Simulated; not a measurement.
Zr₂Rh. A set of calculations on one system.

Space group I4/mcm.

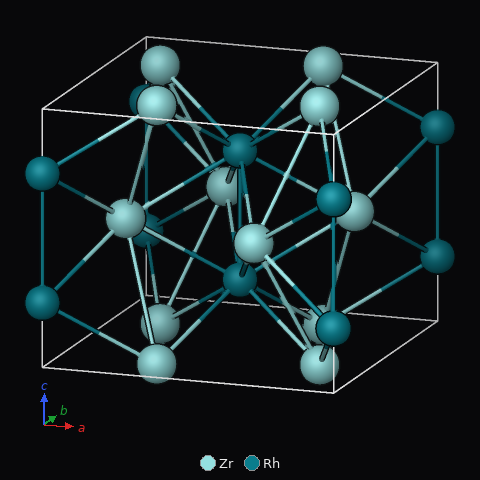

The conventional cell.

```cif
data_structure
_symmetry_space_group_name_H-M 'P 1'
_symmetry_Int_Tables_number 1
_cell_length_a 6.4960
_cell_length_b 6.4960
_cell_length_c 5.6050
_cell_angle_alpha 90.000
_cell_angle_beta 90.000
_cell_angle_gamma 90.000
_cell_volume 236.52
loop_
_atom_site_label
_atom_site_type_symbol
_atom_site_fract_x
_atom_site_fract_y
_atom_site_fract_z
_atom_site_occupancy
Zr1 Zr 0.16670 0.66670 0.00000 1
Zr2 Zr 0.66670 0.16670 0.50000 1
Zr3 Zr 0.33330 0.16670 0.00000 1
Zr4 Zr 0.83330 0.66670 0.50000 1
Zr5 Zr 0.83330 0.33330 0.00000 1
Zr6 Zr 0.33330 0.83330 0.50000 1
Zr7 Zr 0.16670 0.33330 0.50000 1
Zr8 Zr 0.66670 0.83330 0.00000 1
Rh1 Rh 0.00000 0.00000 0.25000 1
Rh2 Rh 0.50000 0.50000 0.75000 1
Rh3 Rh 0.00000 0.00000 0.75000 1
Rh4 Rh 0.50000 0.50000 0.25000 1
```

Theory: DFT r2SCAN, scalar-relativistic, plane waves, PAW.

Core electrons are frozen (PAW), so the maps are meaningful between the atoms, not at the nuclei.

### 1. Bonding charge

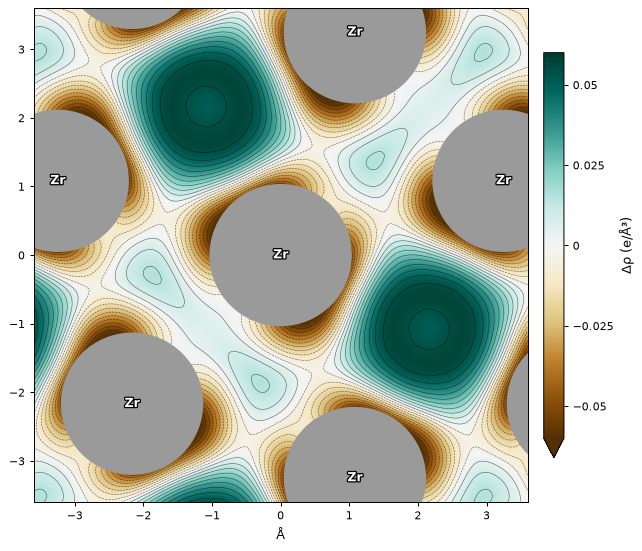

Density of the crystal less the sum of free-atom densities: a map on the (001) plane of the conventional cell, with grey discs over the atomic cores. Cores are masked to 1.0 Å (Zr) and 0.9 Å (Rh).

> Describe the bonding charge.

Rh–Zr (2.80 Å): Δρ is +0.04 e/Å³ at the midpoint (this contact isn't in the plane drawn).
- Rh–Rh (2.80 Å): Δρ is +0.05 e/Å³ at the midpoint (this contact isn't in the plane drawn).
- Zr–Zr (3.06 Å): Δρ is +0.006 e/Å³ at the midpoint.
- Over the whole cell, outside the masked cores, the largest gain, 0.06 e/Å³, lies 1.5 Å from a rhodium nucleus and 1.9 Å from a zirconium one, and the largest loss lies at the edge of the masked core of Rh.
- The rearranged charge, half the integral of |Δρ|, is about 0.26 e an atom.
- Bader charges: Zr +0.97 and Rh −1.95 e. Among metals such charges hang on how the charge between the atoms is shared out.

### 2. States by energy

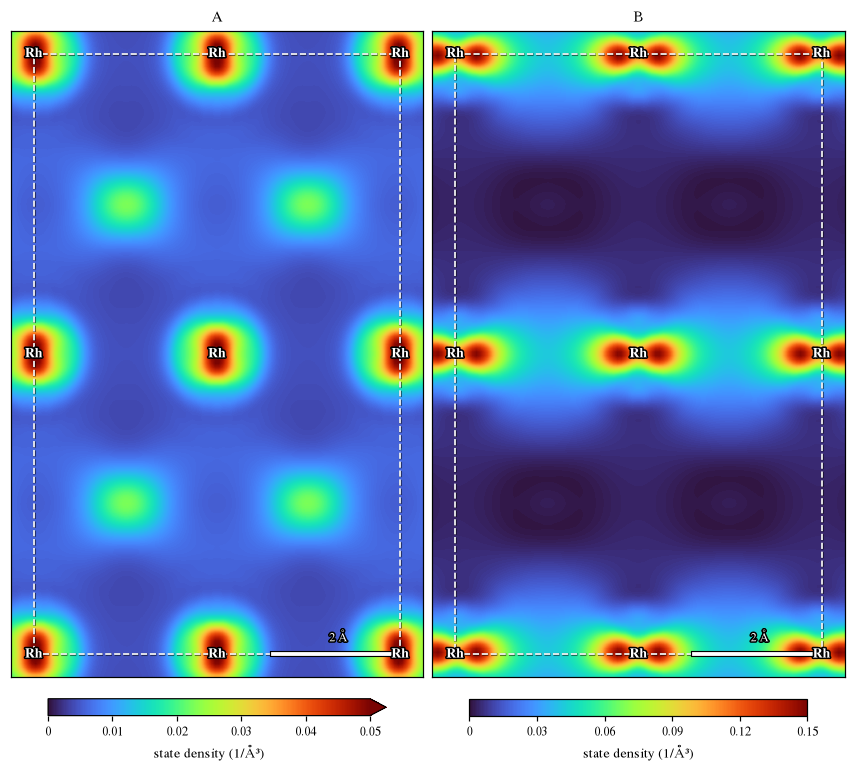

Zr₂Rh: densities of the states in two energy windows, on the (110) plane of the conventional cell.

> The windows, about the Fermi level, are −6.6 to −4.4 eV and −1.2 to 0.0 eV. Which panel shows which?

Panel A: −1.2 to 0.0 eV, the filled states just under the Fermi level, mainly Zr 4d (80 %) and Rh 4d (15 %).
Panel B: −6.6 to −4.4 eV, the lower third of the occupied valence band, mainly Rh 4d (40 %), Zr 5s (30 %) and Rh 5s (15 %).
The characters are Löwdin shares on a minimal set of atomic orbitals.

### 3. Moving an atom

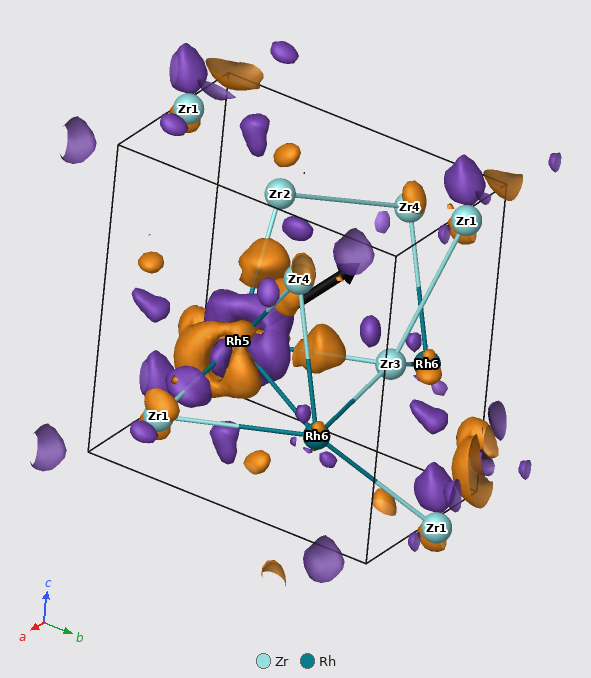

*Rh5 was moved by 0.10 Å along [0 1 1] in the axes of the cell drawn (arrow, not to scale). Change of the density less the rigid motion of the neutral atom's own density: orange surfaces at +0.01 and purple ones at −0.01 e/Å³, in the cell of the calculation (origin moved) seen slightly off an axis.*

> How do the electrons respond beyond following the atom?

About 0.18 e is rearranged in the cell. Outside the cores the largest gain lies at the edge of the masked core of Rh, and the largest loss lies there too, on other sides.

> How much does the computed force on the atom change?

The force on it changes by 0.42 eV/Å along the move, against it: a stiffness of about 4.2 eV/Å² for this sublattice shift.

### 4. Change of volume

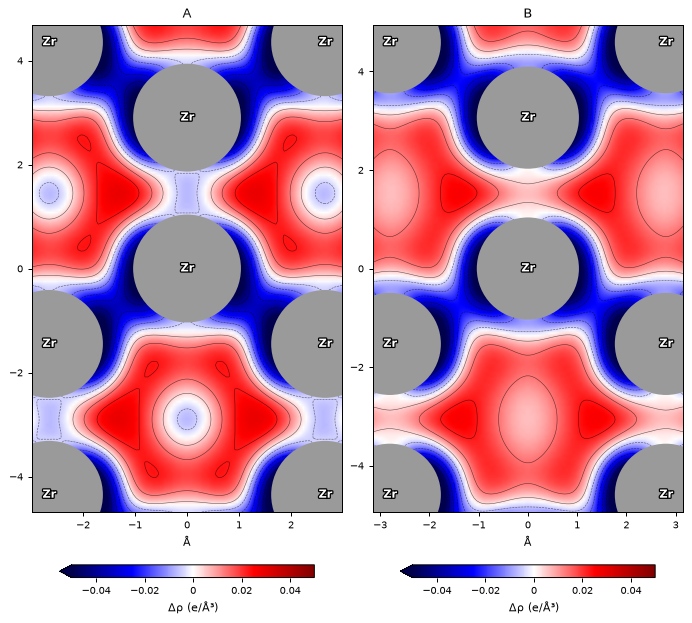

Zr₂Rh: deformation density on the (110) plane of the conventional cell at two volumes, with the same fractional coordinates and one colour scale. Grey discs cover the cores.

> Which panel is the larger cell, by how much, and what changes?

B is the larger cell: A has 85 % of the volume of B.
The pressure is 1 GPa in B and 34 GPa in A.
The rearranged charge is 0.26 e an atom in B and 0.23 e in A.
The scaled cell isn't relaxed: forces reach 1.0 eV/Å.

### 5. Putting it together

The two pressures give a mean stiffness −ΔP/Δln V of about 201 GPa over this range, with the atoms held at their fractional positions.

Run times: 74 s (base cell), 54 s (state densities), 3.5 min (moved atom) and 72 s (scaled cell), on 2 threads of Arm Neoverse N1, on a shared host.
